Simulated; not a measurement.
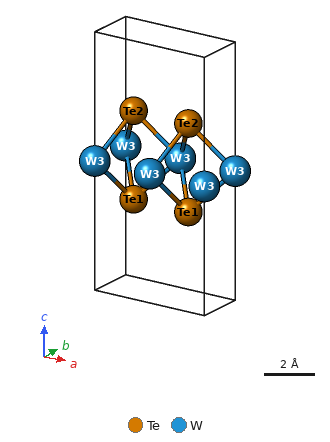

Figure 1. The structure as given in the input (ball-and-stick view of the 2 × 1 repeat of the cell, with the vacuum cut short, seen slightly off an axis; atoms are numbered from 1 in the order of the input). Near neighbours in the crystal (not all of them lie inside the picture): Te has 3 W at 2.73 Å; W has 6 Te at 2.73 Å.

# Single-point calculation, with input and output: WTe2

- system: WTe2 (P-6m2, 3 atoms in the cell)
- method: DFT, PBE, dispersion d3bj, plane waves, PAW, no spin polarisation

The structure derives from a Materials Project entry. Some settings of this run were made unusual or wrong on purpose. Figures and captions count atoms from 1; the log counts them from 0 in places.

### Input
```yaml
crystal:
  lattice:
    - [3.5093366831, 0.0, 0.0]
    - [-1.7546683416, 3.039174718, 0.0]
    - [0.0, 0.0, 17.3504280309]
  atoms:
    - { symbol: Te, position: [0.3333333333, 0.6666666667, 0.8948511391] }
    - { symbol: Te, position: [0.3333333333, 0.6666666667, 0.1051488609] }
    - { symbol: W, position: [0.0, 0.0, 0.0] }
basis:
  ecutwfc: 420
kpoints:
  mp_grid: { grid: [12, 12, 2] }
hamiltonian:
  xc: pbe
  dispersion: d3bj
scf:
  occupations: { method: gaussian, width: 0.02 }
  convergence: { dr2_threshold: 1.0e-20 }
  max_iter: 100
output:
  forces: true
  eigenvalues: true
  stress: true
```

Run on 2 threads of Arm Neoverse V2, 24 GiB of memory available, shared host.

Launch command:
```bash
dft run input.yaml --threads 2 --pin off --max-ram 5120MiB --backend cpu --events-out ev --progress --plain --runs-dir out
```

### What the program printed
```
Engine: dft, aarch64-unknown-linux-gnu
Pseudopotentials: kind: paw
Pseudopotential: Te, paw, valence charge 16, recommended cutoff 420 eV (normal), Te.paw
Pseudopotential: W, paw, valence charge 14, recommended cutoff 420 eV (normal), W.paw
Functional definition: PBE
  parameter kappa = 0.804
  parameter beta = 0.06672455060314922
  exchange = pbe_x(kappa = kappa, mu = beta*pi^2/3)
  correlation = pbe_c(beta = beta)
Crystal: 3 atoms, lattice volume = 185.051 Å³
Basis set: ecut = 420 eV, 3591 PW (Γ), exchange–correlation on 48×48×240 points (8 copies of the dense FFT grid, shifted against one another)
Bands: 28, of which v1, the nominal top of the filled ones, is band 23 counted from 1 (22 counted from 0)
Symmetry: 12 space group operations
Space group: P-6m2 (ITA 187), of the structure as read, at distance tolerance 5.7e-5 Å
k-points: 38 of 288 (time reversal used)
Non-local potential: Te, projectors of the file, l = 0: 2, l = 1: 2, l = 2: 2, l = 3: 2
Non-local potential: W, projectors of the file, l = 0: 3, l = 1: 2, l = 2: 2, l = 3: 1
PAW form: soft (Blöchl's): semilocal exchange-correlation on the pseudo side does not see the compensation charge
PAW one-centre angular grid: Te, 590 points (default); XC on 64 Gauss nodes
PAW one-centre angular grid: W, 590 points (default); XC on 64 Gauss nodes
Initial density: superposition of atomic densities (neutral atoms: chi_scale 0, normalization atom), corrected by the library's trained network
Initial wavefunctions: pseudopotential atomic-orbital guess
Functional: x = pbe(κ = 0.804, μ = 0.2195149727645171), c = pbe(β = 0.06672455060314922)
SCF iter   1: F=—  HF=-24346.082412 eV  |F-HF|=—  |Δ(HF+E_count)|=         —  Δρ=2.91e-3  dr2=7.77e-3  ethr=1.77e-3  ⟨swp⟩=10.0  Hψ=5685  notcnv=0
preconditioner: auto → Resta (q_TF=auto, 2.163 Å⁻¹)  ε∞=3.3  [insulator: Δε(μ)=1.216 eV  Ē_g=7.586 eV  σ=0.020 eV  W_gap=1.00  n_scr=28 (ndim 8)  ℏωp=11.6 eV  f_vac=0.574  D(μ)=0.00/eV (n_scr^D=0)  ε∞_Penn≈3.3  vacuum switching on, ρ_ref=4.2e-3 e/Å³]
SCF iter   2: F=—  HF=-24346.086837 eV  |F-HF|=—  |Δ(HF+E_count)|=   4.42e-3  Δρ=1.58e-3  dr2=2.46e-3  ethr=1.69e-5  ⟨swp⟩=2.2  Hψ=2326  notcnv=0  defer=38
SCF iter   3: F=—  HF=-24346.089446 eV  |F-HF|=—  |Δ(HF+E_count)|=   2.61e-3  Δρ=2.05e-4  dr2=2.93e-4  ethr=5.35e-6  ⟨swp⟩=2.1  Hψ=1505  notcnv=0
automatic band count: iteration 3 solves 27 bands in place of 28: the levels show a gap, and the empty bands left out lie too high to hold charge; the band table lists the bands solved (type scf.n_extra_bands for more)
SCF iter   4: F=—  HF=-24346.089451 eV  |F-HF|=—  |Δ(HF+E_count)|=   4.73e-6  Δρ=1.63e-4  dr2=1.56e-4  ethr=6.38e-7  ⟨swp⟩=2.4  Hψ=1576  notcnv=0
SCF iter   5: F=—  HF=-24346.089439 eV  |F-HF|=—  |Δ(HF+E_count)|=   1.17e-5  Δρ=4.78e-5  dr2=1.10e-5  ethr=3.39e-7  ⟨swp⟩=2.0  Hψ=1119  notcnv=0
SCF iter   6: F=—  HF=-24346.089448 eV  |F-HF|=—  |Δ(HF+E_count)|=   8.79e-6  Δρ=1.89e-5  dr2=2.21e-6  ethr=2.38e-8  ⟨swp⟩=2.0  Hψ=1325  notcnv=0
SCF iter   7: F=—  HF=-24346.089473 eV  |F-HF|=—  |Δ(HF+E_count)|=   2.45e-5  Δρ=4.78e-6  dr2=1.72e-7  ethr=4.81e-9  ⟨swp⟩=2.0  Hψ=1286  notcnv=0
SCF iter   8: F=—  HF=-24346.089473 eV  |F-HF|=—  |Δ(HF+E_count)|=   1.75e-8  Δρ=8.85e-7  dr2=3.17e-9  ethr=3.74e-10  ⟨swp⟩=2.2  Hψ=1456  notcnv=0
SCF iter   9: F=—  HF=-24346.089473 eV  |F-HF|=—  |Δ(HF+E_count)|=   1.81e-9  Δρ=1.90e-7  dr2=9.85e-11  ethr=6.90e-12  ⟨swp⟩=2.7  Hψ=1893  notcnv=0
SCF iter  10: F=—  HF=-24346.089473 eV  |F-HF|=—  |Δ(HF+E_count)|=  5.82e-11  Δρ=4.94e-8  dr2=4.47e-12  ethr=2.14e-13 (applied; sched 1.00e-12)  ⟨swp⟩=2.1  Hψ=1756  notcnv=0
SCF iter  11: F=—  HF=-24346.089473 eV  |F-HF|=—  |Δ(HF+E_count)|=  3.27e-11  Δρ=1.08e-8  dr2=4.54e-13  ethr=9.73e-15 (applied; sched 1.00e-12)  ⟨swp⟩=2.5  Hψ=1951  notcnv=0
SCF iter  12: F=—  HF=-24346.089473 eV  |F-HF|=—  |Δ(HF+E_count)|=    0.00e0  Δρ=1.67e-9  dr2=9.03e-15  ethr=9.87e-16 (applied; sched 1.00e-12)  ⟨swp⟩=2.4  Hψ=1977  notcnv=0
SCF iter  13: F=—  HF=-24346.089473 eV  |F-HF|=—  |Δ(HF+E_count)|=  3.64e-12  Δρ=4.59e-10  dr2=6.32e-16  ethr=1.96e-17 (applied; sched 1.00e-12)  ⟨swp⟩=3.1  Hψ=2155  notcnv=0
SCF iter  14: F=—  HF=-24346.089473 eV  |F-HF|=—  |Δ(HF+E_count)|=  1.46e-11  Δρ=2.69e-10  dr2=4.90e-16  ethr=1.37e-18 (applied; sched 1.00e-12)  ⟨swp⟩=2.5  Hψ=1927  notcnv=0
SCF iter  15: F=—  HF=-24346.089473 eV  |F-HF|=—  |Δ(HF+E_count)|=  3.64e-12  Δρ=7.06e-11  dr2=1.73e-17  ethr=1.07e-18 (applied; sched 1.00e-12)  ⟨swp⟩=2.3  Hψ=1861  notcnv=0
SCF iter  16: F=—  HF=-24346.089473 eV  |F-HF|=—  |Δ(HF+E_count)|=  3.64e-12  Δρ=2.55e-11  dr2=3.27e-18  ethr=9.19e-19 (applied; sched 1.00e-12)  ⟨swp⟩=1.6  Hψ=1067  notcnv=0
SCF iter  17: F=—  HF=-24346.089473 eV  |F-HF|=—  |Δ(HF+E_count)|=  1.82e-11  Δρ=3.86e-12  dr2=1.02e-19  ethr=9.19e-19 (applied; sched 1.00e-12)  ⟨swp⟩=1.2  Hψ=1032  notcnv=0
SCF iter  18: F=—  HF=-24346.089473 eV  |F-HF|=—  |Δ(HF+E_count)|=  3.64e-12  Δρ=1.51e-12  dr2=1.94e-20  ethr=1.00e-12  ⟨swp⟩=1.1  Hψ=1180  notcnv=0
SCF iter  19: F=-24346.089473 eV  HF=-24346.089473 eV  |F-HF|=1.46e-11  |Δ(HF+E_count)|=  1.46e-11  Δρ=2.50e-13  dr2=5.23e-22  ethr=1.00e-12  ⟨swp⟩=1.0  Hψ=1178  notcnv=0
SCF 1 converged in 19 iterations: F = -24346.089473 eV  dr2 = 5.23e-22
  greatest PAW one-centre occupation: 0.999 electrons in one spin orbital (limit 2), on the W atom at site 2 (counted from 0), in its partial waves of l = 0
```

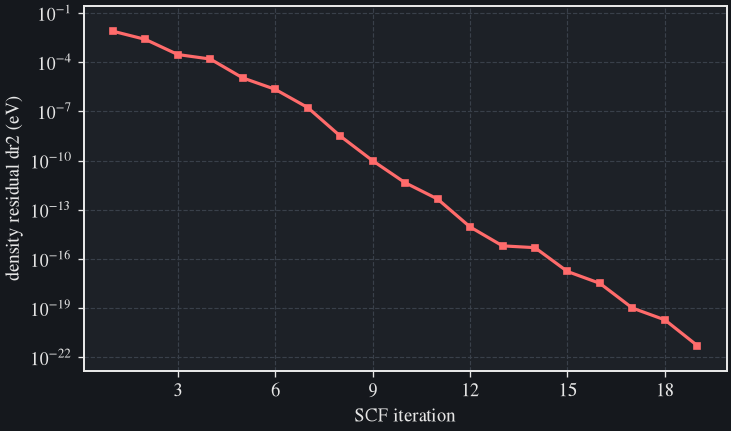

Figure 2. Convergence of the self-consistent field: density residual dr2 against the SCF iteration. The residual falls at every step.

```
SCF converged after 19 iterations
Free energy (F): -24346.089473 eV
Harris-Foulkes:  -24346.089473 eV  (|F-HF|=1.46e-11)
Internal energy: -24346.089473 eV  (E = F + TS)
E sigma→0 (E₀):  -24346.089473 eV
Fermi energy:    3.048099 eV
--- Per-component energies (eV) ---
  E_band       = -1078.655987
  E_kinetic    = 813.202853
  E_local      = -26843.123384  (includes V_loc(G=0)·N_el)
  E_nonlocal   = -618.297480
  E_hartree    = 13452.017689
  E_xc         = -515.792880
  E_vxc        = -447.531650  (∫ρ·V_xc dr)
  E_paw        = -17888.508699  (= ΣΔE_a)
  E_vpaw       = -886.941306  (= ΣTr[D̂ρ^β])
  E_aug_tail   = -0.000398  (compensation charges beyond the density's cutoff)
  E_ewald      = 7255.583511
  E_disp       = -1.170685  (pairwise vdW)
  E_smearing   = -0.000000  (= −TS)
  E_closure    = -0.000000  (closes the sum)
  Σ components = -24346.089473   (vs F -24346.089473, Δ=0.00e0)
--- Forces (eV/Å), atoms counted from 1 ---
  atom   1  Te    -0.00000000     0.00000000     0.00327502
  atom   2  Te    -0.00000000     0.00000000    -0.00327502
  atom   3  W      0.00000000    -0.00000000     0.00000000
  max |Σ_I F_I| component: 3.93e-17 eV/Å
--- Stress (GPa, compression-positive) ---
       -0.002409      -0.000000      -0.000000
       -0.000000      -0.002409      -0.000000
       -0.000000      -0.000000      -0.028878
  P = ⅓ Tr σ = -0.0112 GPa (-0.112 kbar)
--- Band table (eV; the first three rows and the last of 38) ---
  k-point 0: bands = ["-71.3935", "-35.6703", "-35.6239", "-35.6239", "-34.1899", "-34.1899", "-34.1784", "-34.1784", "-34.1262", "-34.1262", "-34.1163", "-34.1127", "-34.1127", "-34.1080", "-10.6934", "-9.5426", "-3.2568", "0.3222", "0.6905", "0.6905", "1.6109", "1.6109", "1.8110", "5.6321", "5.6321", "5.8965", "5.8965"]
  k-point 1: bands = ["-71.3935", "-35.6703", "-35.6239", "-35.6239", "-34.1899", "-34.1899", "-34.1784", "-34.1784", "-34.1262", "-34.1262", "-34.1163", "-34.1127", "-34.1127", "-34.1080", "-10.6934", "-9.5425", "-3.2568", "0.3222", "0.6905", "0.6905", "1.6109", "1.6109", "1.8110", "5.6321", "5.6321", "5.8965", "5.8965"]
  k-point 2: bands = ["-71.3933", "-35.6716", "-35.6305", "-35.6259", "-34.1885", "-34.1884", "-34.1792", "-34.1775", "-34.1264", "-34.1250", "-34.1169", "-34.1122", "-34.1120", "-34.1072", "-10.5887", "-9.4735", "-3.1361", "0.1939", "0.4186", "0.7772", "1.4606", "1.5939", "1.8106", "5.2610", "5.2744", "5.6870", "5.7476"]
  k-point 37: bands = ["-71.3893", "-35.7026", "-35.6913", "-35.6896", "-34.1782", "-34.1769", "-34.1749", "-34.1638", "-34.1327", "-34.1324", "-34.1018", "-34.0970", "-34.0950", "-34.0944", "-8.0979", "-7.8961", "-2.6265", "-2.3803", "-1.7004", "-0.8445", "-0.7588", "0.4840", "2.4480", "3.6482", "4.4531", "5.3709", "6.6317"]
```

### Outcome

| quantity | value |
| --- | --- |
| outcome | converged |
| space group (tolerance 0.01 Å) | P-6m2 (187) |
| electrons treated | 46 |
| free energy | −24346.0895 eV |
| Fermi energy | 3.048 eV |
| gap on the k-point mesh | 1.20 eV |
| pressure | −0.01 GPa |
| largest force (length of the vector) | 0.003 eV/Å |
| wall time | 10 s (CPU time 20 s) |
| peak memory | 0.46 GiB |

### Remarks

This input holds a deliberate fault: an extremely tight threshold (`scf.convergence.dr2_threshold`). The threshold was met all the same, at the cost of more iterations.
